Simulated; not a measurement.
System: zincblende MgSe, space group F-43m (No. 216), 2 atoms in the primitive cell, in a cell relaxed beforehand; cubic a = 5.947 Å. Here all lengths are changed by ±0.5 %, and the atoms are carried along without relaxing. r2SCAN, built-in PAW set, no spin polarisation, no spin-orbit coupling, 8×8×8 k mesh, 500 eV cutoff.

Unstrained, the conduction levels that are followed lie 3.34 eV (Γ), 3.89 eV (X) and 4.92 eV (L) above the valence top at Γ.

How will the band edges respond?

For each 1 % of strain: −140 meV at Γ, +23 meV at X and −105 meV at L. Over dlnV = 3 % that gives deformation potentials of −4.7 eV at Γ, +0.8 eV at X and −3.5 eV at L, against the valence top.

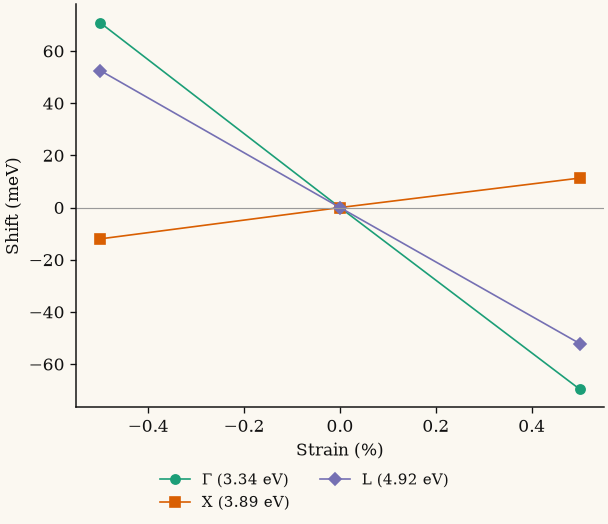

Shifts of the lowest conduction level at the points named, against the centre of the valence top at Γ (unstrained energies in the legend).

Spin-orbit coupling is left out, which matters for Se. The PAW data sets were made with another functional. LDA, GGA and most meta-GGA functionals understate gaps. The usual form of MgSe is rocksalt.

Cost: 3 timed runs behind this (inputs of 2 atoms) took 7.2 to 8.4 s of wall time each, on one thread of AMD EPYC 7R43 (Zen 3). Launch command: `dft run input.yaml --threads 1 --pin off --max-ram 3072MiB --backend cpu --events-out ev --progress --plain --runs-dir out`. The hosts were shared, and the program was a development build.
